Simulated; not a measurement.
## Run report: InSb, single-point calculation

The run: single-point calculation of InSb (slab, 12 atoms in the cell). Method and program: DFT PBE, scalar-relativistic, plane waves, PAW, no spin polarisation.

The structure derives from an entry of the Crystallography Open Database. It belongs to a series of runs on one base structure; here: the slab at its places in the relaxed adsorbed structure. Figures and captions count atoms from 1; the log counts them from 0 in places.

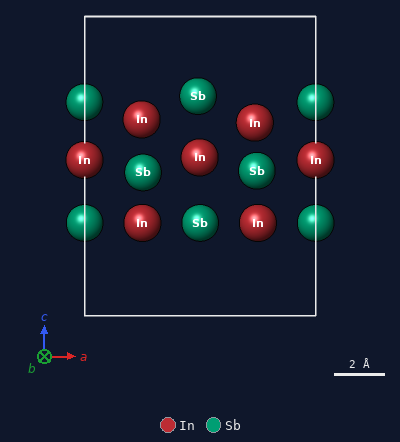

*The input geometry (spheres-only view of the cell of the calculation, with the vacuum cut short, along the b axis). An atom can appear more than once, as a periodic image.*

The input
```yaml
crystal:
  lattice:
    - [9.3830948359, 0.0, 0.0]
    - [0.0, 6.634849987, 0.0]
    - [0.0, 0.0, 23.3643474179]
  atoms:
    - { symbol: In, position: [0.25, 0.5, 0.3424020306] }
    - { symbol: In, position: [0.75, 0.5, 0.3424020306] }
    - { symbol: Sb, position: [0.5, 0.25, 0.3424020306] }
    - { symbol: Sb, position: [0.0, 0.25, 0.3424020306] }
    - { symbol: In, position: [0.4977145345, 0.079566926, 0.4563129712] }
    - { symbol: In, position: [-0.0006637197, 0.0562537197, 0.4518690512] }
    - { symbol: Sb, position: [0.7453540231, 0.8148832383, 0.4332126083] }
    - { symbol: Sb, position: [0.2527544248, 0.8191125641, 0.4301579563] }
    - { symbol: In, position: [0.736601582, 0.4940713662, 0.5168323459] }
    - { symbol: In, position: [0.2466998716, 0.5289345579, 0.5223797623] }
    - { symbol: Sb, position: [-0.0009516491, 0.294765435, 0.5523714003] }
    - { symbol: Sb, position: [0.4907806743, 0.3025198803, 0.562845872] }
basis:
  ecutwfc: 420
kpoints:
  mp_grid: { grid: [2, 3, 1] }
hamiltonian:
  xc: pbe
scf:
  occupations: { method: gaussian, width: 0.1 }
output:
  forces: true
  eigenvalues: true
  write_density: true
  volumetric_format: npy
efield:
  axis: 3
  dipole_correction: true
  ramp_width: 0.04
```

Hardware: 4 threads of Intel Xeon (Granite Rapids), 32 GiB of memory available, shared host.

Run as:
```bash
dft run input.yaml --threads 4 --pin off --max-ram 10240MiB --backend cpu --events-out ev --progress --plain --runs-dir out
```

What the program printed
```
Engine: dft, x86_64-unknown-linux-gnu
Pseudopotentials: kind: paw
Pseudopotential: In, paw, valence charge 13, recommended cutoff 420 eV (normal), In.paw
Pseudopotential: Sb, paw, valence charge 15, recommended cutoff 420 eV (normal), Sb.paw
Functional definition: PBE
  parameter kappa = 0.804
  parameter beta = 0.06672455060314922
  exchange = pbe_x(kappa = kappa, mu = beta*pi^2/3)
  correlation = pbe_c(beta = beta)
Crystal: 12 atoms, lattice volume = 1454.557 Å³
Basis set: ecut = 420 eV, 28387 PW (Γ), exchange–correlation on 128×90×320 points (8 copies of the dense FFT grid, shifted against one another)
Bands: 101, of which v1, the nominal top of the filled ones, is band 84 counted from 1 (83 counted from 0)
Symmetry: 1 space group operations
Space group: P1 (ITA 1), of the structure as read, at distance tolerance 1.1e-4 Å
k-points: 4 of 6 (time reversal used)
Non-local potential: In, projectors of the file, l = 0: 2, l = 1: 2, l = 2: 2, l = 3: 2
Non-local potential: Sb, projectors of the file, l = 0: 2, l = 1: 2, l = 2: 2, l = 3: 2
PAW form: soft (Blöchl's): semilocal exchange-correlation on the pseudo side does not see the compensation charge
PAW one-centre angular grid: In, 590 points (default); XC on 64 Gauss nodes
PAW one-centre angular grid: Sb, 590 points (default); XC on 64 Gauss nodes
Initial density: superposition of atomic densities (neutral atoms: chi_scale 0, normalization atom), corrected by the library's trained network
Initial wavefunctions: pseudopotential atomic-orbital guess
Functional: x = pbe(κ = 0.804, μ = 0.2195149727645171), c = pbe(β = 0.06672455060314922)
SCF iter   1: F=—  HF=-72491.784938 eV  |F-HF|=—  |Δ(HF+E_count)|=         —  Δρ=1.46e-3  dr2=1.34e-1  ethr=1.77e-3  p=-0.094 e·Å  D=-1.16e-2 V/Å  ΔV_dip=0.27 eV  dr2_dipole=1.59e-3  V_vac-E_F(+/−)=4.54/4.27 eV  ⟨swp⟩=7.5  Hψ=1645  notcnv=0  defer=1
efield: sawtooth ramp at fractional position 0.9326 (placed from the atoms, in the widest stretch of the axis that holds none; the zero of the levels goes with the place), width 0.0400; the density the first Hamiltonian is built on has a dipole p = -0.094 e·Å; the dipole correction subtracts the counter field D = -1.16e-2 V/Å, which shifts the + side's vacuum level by +0.27 eV against the − side's; the planar-averaged density in the ramp window peaks in size at 9.0e-7 e/Å³
preconditioner: auto → LDOS  [insulator: Δε(μ)=0.194 eV  Ē_g=12.443 eV  σ=0.100 eV  W_gap=0.82  n_scr=162 (ndim 8)  ℏωp=10.1 eV  f_vac=0.655  D(μ)=2.05/eV (n_scr^D=2)  ε∞_Penn≈1.7  β→1.0]
SCF iter   2: F=—  HF=-72491.773534 eV  |F-HF|=—  |Δ(HF+E_count)|=   1.14e-2  Δρ=1.25e-3  dr2=7.09e-2  ethr=7.96e-5  p=-0.049 e·Å  D=-6.13e-3 V/Å  ΔV_dip=0.14 eV  dr2_dipole=2.58e-4  V_vac-E_F(+/−)=4.54/4.40 eV  ⟨swp⟩=2.8  Hψ=791  notcnv=0  defer=37
SCF iter   3: F=—  HF=-72491.758117 eV  |F-HF|=—  |Δ(HF+E_count)|=   1.54e-2  Δρ=3.52e-4  dr2=4.89e-3  ethr=4.22e-5  p=-0.055 e·Å  D=-6.84e-3 V/Å  ΔV_dip=0.16 eV  dr2_dipole=5.34e-5  V_vac-E_F(+/−)=4.49/4.33 eV  ⟨swp⟩=2.2  Hψ=646  notcnv=0  defer=37
SCF iter   4: F=—  HF=-72491.757437 eV  |F-HF|=—  |Δ(HF+E_count)|=   6.80e-4  Δρ=1.12e-4  dr2=4.00e-4  ethr=2.91e-6  p=-0.058 e·Å  D=-7.18e-3 V/Å  ΔV_dip=0.17 eV  dr2_dipole=7.11e-6  V_vac-E_F(+/−)=4.51/4.34 eV  ⟨swp⟩=2.0  Hψ=663  notcnv=0  defer=37
SCF iter   5: F=—  HF=-72491.757406 eV  |F-HF|=—  |Δ(HF+E_count)|=   3.07e-5  Δρ=3.27e-5  dr2=2.87e-5  ethr=2.38e-7  p=-0.056 e·Å  D=-6.95e-3 V/Å  ΔV_dip=0.16 eV  dr2_dipole=1.82e-6  V_vac-E_F(+/−)=4.50/4.34 eV  ⟨swp⟩=2.0  Hψ=664  notcnv=0  defer=37
SCF iter   6: F=—  HF=-72491.757455 eV  |F-HF|=—  |Δ(HF+E_count)|=   4.85e-5  Δρ=1.30e-5  dr2=4.37e-6  ethr=1.71e-8  p=-0.057 e·Å  D=-7.03e-3 V/Å  ΔV_dip=0.16 eV  dr2_dipole=2.14e-8  V_vac-E_F(+/−)=4.50/4.34 eV  ⟨swp⟩=2.0  Hψ=681  notcnv=0  defer=33
SCF iter   7: F=—  HF=-72491.757457 eV  |F-HF|=—  |Δ(HF+E_count)|=   2.54e-6  Δρ=3.48e-6  dr2=2.95e-7  ethr=2.60e-9  p=-0.056 e·Å  D=-7.01e-3 V/Å  ΔV_dip=0.16 eV  dr2_dipole=3.07e-8  V_vac-E_F(+/−)=4.50/4.34 eV  ⟨swp⟩=2.0  Hψ=644  notcnv=0  defer=33
SCF iter   8: F=-72491.757458 eV  HF=-72491.757458 eV  |F-HF|=5.15e-8  |Δ(HF+E_count)|=   4.55e-7  Δρ=1.30e-6  dr2=4.37e-8  ethr=5.95e-11  p=-0.056 e·Å  D=-7.03e-3 V/Å  ΔV_dip=0.16 eV  dr2_dipole=8.15e-10  V_vac-E_F(+/−)=4.50/4.34 eV  ⟨swp⟩=16.0  Hψ=2146  notcnv=0
SCF 1 converged in 8 iterations: F = -72491.757458 eV  dr2 = 4.37e-8
  greatest PAW one-centre occupation: 0.996 electrons in one spin orbital (limit 2), on the Sb atom at site 3 (counted from 0), in its partial waves of l = 2
```

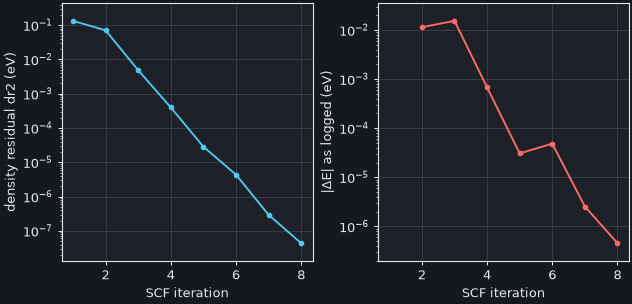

*Convergence of the self-consistent field: density residual dr2 and size of the energy change against the SCF iteration.*

The residual falls at every step.

```
SCF converged after 8 iterations
Free energy (F): -72491.757458 eV
Harris-Foulkes:  -72491.757458 eV  (|F-HF|=5.15e-8)
Internal energy: -72491.745929 eV  (E = F + TS)
E sigma→0 (E₀):  -72491.751693 eV
Entropy (-TS):   -0.011528 eV (-0.961 meV/atom)
Fermi energy:    -1.109423 eV
Dipole field:    D = -0.007041 V/Å  (p = -0.056602 e·Å, saw-weighted, corrected)
Work function:   Φ+ = 4.4999 eV   Φ− = 4.3354 eV
Levels:          The Fermi level and band energies are counted from a zero that moves with the ramp; work functions are not
--- Per-component energies (eV) ---
  E_band       = -2950.655129
  E_kinetic    = 2683.778027
  E_local      = -101162.410332  (includes V_loc(G=0)·N_el)
  E_nonlocal   = 4372.966816
  E_hartree    = 48547.861641
  E_xc         = -2114.503091
  E_vxc        = -1161.337951  (∫ρ·V_xc dr)
  E_paw        = -52375.985791  (= ΣΔE_a)
  E_vpaw       = -4779.053615  (= ΣTr[D̂ρ^β])
  E_aug_tail   = 0.000145  (compensation charges beyond the density's cutoff)
  E_efield     = 0.000199  (sawtooth field / dipole correction)
  E_vefield    = -0.307476  (∫n·V_field dr)
  E_ewald      = 27556.546457
  E_smearing   = -0.011528  (= −TS)
  E_closure    = -0.000000  (closes the sum)
  Σ components = -72491.757458   (vs F -72491.757458, Δ=0.00e0)
--- Forces (eV/Å), atoms counted from 1 ---
  atom   1  In    -0.00658505    -0.36391717     0.67525930
  atom   2  In     0.00253537    -0.26542629     0.70231070
  atom   3  Sb     0.01468010     0.25083702    -0.60429599
  atom   4  Sb    -0.01237658     0.34444061    -0.87187760
  atom   5  In    -0.00607871     0.03280278    -0.06445627
  atom   6  In     0.02152543     0.14613707     0.00059934
  atom   7  Sb    -0.10611410     0.01933189    -0.01151297
  atom   8  Sb     0.04913544     0.05097140     0.16582781
  atom   9  In     0.29349434    -0.07547521    -0.00130803
  atom  10  In    -0.02031744    -0.36717986    -0.31162681
  atom  11  Sb    -0.18878562     0.16885061     0.34335531
  atom  12  Sb    -0.04111311     0.05860266    -0.02226642
  max |Σ_I F_I| component: 2.45e-5 eV/Å
--- Band table (eV) ---
  k-point 0: bands = ["-29.7137", "-29.7009", "-29.6982", "-29.6888", "-29.6862", "-29.6819", "-29.6785", "-29.6764", "-29.6641", "-29.6599", "-29.4769", "-29.4678", "-29.4430", "-29.4296", "-29.4182", "-29.3633", "-29.3632", "-29.3120", "-29.3108", "-29.3096", "-29.3056", "-29.2869", "-29.2705", "-29.2620", "-29.2502", "-29.2494", "-29.2343", "-29.2178", "-29.2040", "-29.1772", "-15.8069", "-15.7995", "-15.7855", "-15.7731", "-15.7655", "-15.7539", "-15.7382", "-15.7369", "-15.7260", "-15.7163", "-15.7090", "-15.7005", "-15.6632", "-15.6525", "-15.6494", "-15.6357", "-15.6328", "-15.6240", "-15.6222", "-15.6053", "-15.5454", "-15.5305", "-15.5013", "-15.4878", "-15.4839", "-15.4747", "-15.4599", "-15.4545", "-15.4193", "-15.4039", "-10.9302", "-10.0372", "-10.0065", "-9.7131", "-9.5482", "-9.3704", "-6.3671", "-6.3123", "-6.0685", "-6.0024", "-5.1192", "-4.1419", "-3.6911", "-3.1933", "-2.8566", "-2.7365", "-2.7288", "-2.6028", "-2.3692", "-2.2714", "-1.8889", "-1.8368", "-1.4794", "-1.1861", "-0.8000", "-0.6845", "-0.2094", "0.1637", "0.4937", "0.6224", "0.8805", "1.1896", "1.3089", "1.4378", "1.6071", "2.0862", "2.3611", "2.4463", "2.8340", "2.9892", "3.0469"]
  k-point 1: bands = ["-29.7137", "-29.7009", "-29.6982", "-29.6888", "-29.6862", "-29.6819", "-29.6785", "-29.6764", "-29.6641", "-29.6599", "-29.4769", "-29.4678", "-29.4430", "-29.4296", "-29.4182", "-29.3633", "-29.3632", "-29.3121", "-29.3108", "-29.3096", "-29.3056", "-29.2869", "-29.2705", "-29.2621", "-29.2502", "-29.2494", "-29.2343", "-29.2178", "-29.2040", "-29.1772", "-15.8082", "-15.7979", "-15.7856", "-15.7730", "-15.7656", "-15.7538", "-15.7383", "-15.7369", "-15.7260", "-15.7159", "-15.7090", "-15.7003", "-15.6626", "-15.6510", "-15.6490", "-15.6350", "-15.6322", "-15.6242", "-15.6219", "-15.6049", "-15.5466", "-15.5333", "-15.5022", "-15.4888", "-15.4838", "-15.4741", "-15.4616", "-15.4556", "-15.4191", "-15.4037", "-10.6854", "-10.0728", "-9.9590", "-9.9135", "-9.6747", "-9.3611", "-6.4146", "-6.2569", "-6.1292", "-5.9036", "-5.4420", "-4.5317", "-3.2003", "-3.1149", "-3.0949", "-2.8127", "-2.6791", "-2.4431", "-2.0588", "-1.9107", "-1.8586", "-1.7424", "-1.6602", "-1.4814", "-1.0049", "-0.5957", "-0.0772", "0.2919", "0.5445", "0.7685", "0.9633", "1.0747", "1.3988", "1.5442", "1.8992", "2.3997", "2.7747", "2.8653", "2.9623", "3.0949", "3.3746"]
  k-point 2: bands = ["-29.7137", "-29.7009", "-29.6982", "-29.6888", "-29.6862", "-29.6820", "-29.6785", "-29.6764", "-29.6641", "-29.6599", "-29.4769", "-29.4678", "-29.4430", "-29.4296", "-29.4182", "-29.3633", "-29.3632", "-29.3121", "-29.3108", "-29.3096", "-29.3056", "-29.2869", "-29.2705", "-29.2621", "-29.2502", "-29.2494", "-29.2343", "-29.2178", "-29.2040", "-29.1772", "-15.8048", "-15.8013", "-15.7848", "-15.7727", "-15.7675", "-15.7545", "-15.7379", "-15.7318", "-15.7248", "-15.7149", "-15.7140", "-15.7023", "-15.6548", "-15.6525", "-15.6475", "-15.6447", "-15.6292", "-15.6270", "-15.6187", "-15.6109", "-15.5432", "-15.5309", "-15.5009", "-15.4871", "-15.4835", "-15.4760", "-15.4616", "-15.4545", "-15.4194", "-15.4041", "-10.6280", "-10.6017", "-9.8364", "-9.6837", "-9.4906", "-9.4500", "-6.4436", "-6.3933", "-5.6429", "-5.5756", "-4.7644", "-4.5697", "-3.6643", "-3.6237", "-3.0839", "-2.9680", "-2.7474", "-2.6817", "-2.6574", "-2.6244", "-1.9815", "-1.8609", "-1.7362", "-1.5174", "-0.5518", "-0.4455", "0.4605", "0.5364", "0.8893", "0.9717", "1.0939", "1.2729", "1.3811", "1.4873", "2.1401", "2.3120", "2.5151", "2.6033", "2.7441", "2.8135", "3.4516"]
  k-point 3: bands = ["-29.7137", "-29.7009", "-29.6982", "-29.6888", "-29.6862", "-29.6820", "-29.6785", "-29.6764", "-29.6641", "-29.6599", "-29.4769", "-29.4678", "-29.4430", "-29.4296", "-29.4182", "-29.3633", "-29.3632", "-29.3121", "-29.3108", "-29.3096", "-29.3056", "-29.2869", "-29.2705", "-29.2621", "-29.2502", "-29.2494", "-29.2343", "-29.2178", "-29.2040", "-29.1772", "-15.8049", "-15.8009", "-15.7849", "-15.7725", "-15.7676", "-15.7543", "-15.7379", "-15.7319", "-15.7248", "-15.7149", "-15.7139", "-15.7020", "-15.6540", "-15.6520", "-15.6473", "-15.6434", "-15.6279", "-15.6270", "-15.6182", "-15.6107", "-15.5444", "-15.5339", "-15.5018", "-15.4877", "-15.4835", "-15.4760", "-15.4631", "-15.4556", "-15.4193", "-15.4038", "-10.4181", "-10.3849", "-9.9024", "-9.7909", "-9.7138", "-9.6397", "-6.1261", "-6.0771", "-5.7404", "-5.6430", "-5.2734", "-5.2169", "-3.3558", "-3.3156", "-3.2961", "-3.2574", "-2.6578", "-2.4973", "-2.3686", "-2.2702", "-2.0238", "-1.9730", "-1.6486", "-1.4788", "-0.4253", "-0.3548", "0.2830", "0.4304", "0.7811", "0.8204", "1.3333", "1.4617", "1.9703", "2.0600", "2.5518", "2.5752", "2.6615", "2.7819", "2.8800", "2.9431", "3.2703"]
```

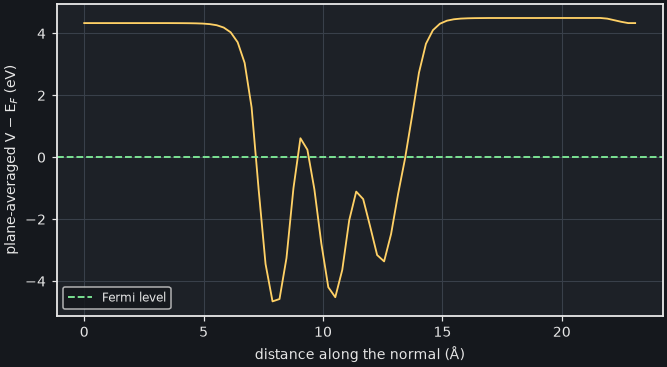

*Plane average of the electrostatic potential energy of an electron across the cell, from the Fermi level.*

The vacuum level lies 4.50 eV above the Fermi level on the upper side and 4.34 eV on the lower.

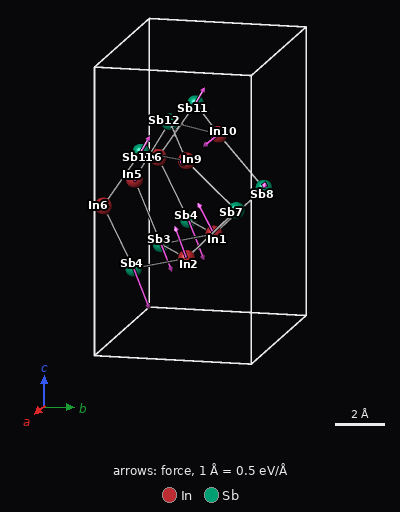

*Forces on the atoms as pink arrows (ball-and-stick view of the cell of the calculation, with the vacuum cut short, seen slightly off an axis; atoms are numbered from 1 in the order of the input).*

The largest act on Sb4 (0.94 eV/Å); In1 (0.77 eV/Å); In2 (0.75 eV/Å); Sb3 (0.65 eV/Å), among others. The geometry is not a stationary point of this energy.

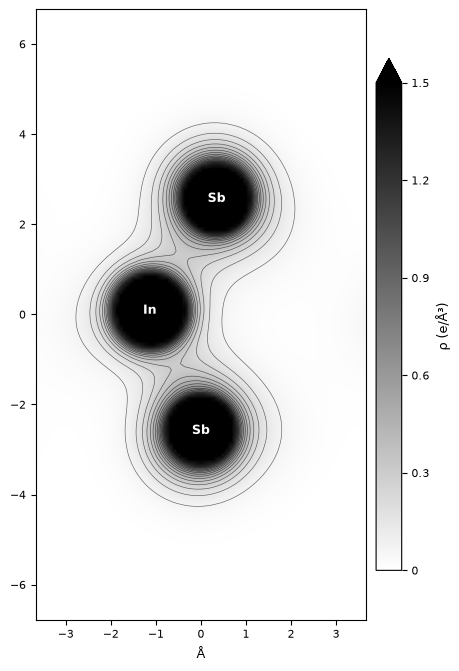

*Valence electron density on the (100) plane of the calculation cell, a cut from vacuum to vacuum.*

In–Sb (2.89 Å): ρ is about 0.31 e/Å³ halfway. In–Sb (2.89 Å): the density is about 0.31 e/Å³ at the midpoint. The density dies away to nearly zero in the vacuum. In a PAW calculation such maps are meaningful between the atoms, not at the nuclei.

Results in brief

- outcome: converged
- electrons treated: 168
- free energy: −72491.7575 eV
- vacuum level above the Fermi level, top face: 4.50 eV
- vacuum level above the Fermi level, bottom face: 4.34 eV
- Fermi energy: −1.109 eV
- gap on the k-point mesh: 0.18 eV
- vacuum level above the Fermi level (upper face): 4.50 eV
- largest force (length of the vector): 0.938 eV/Å
- wall time: 7.8 s (CPU time 24 s)
- peak memory: 2.5 GiB
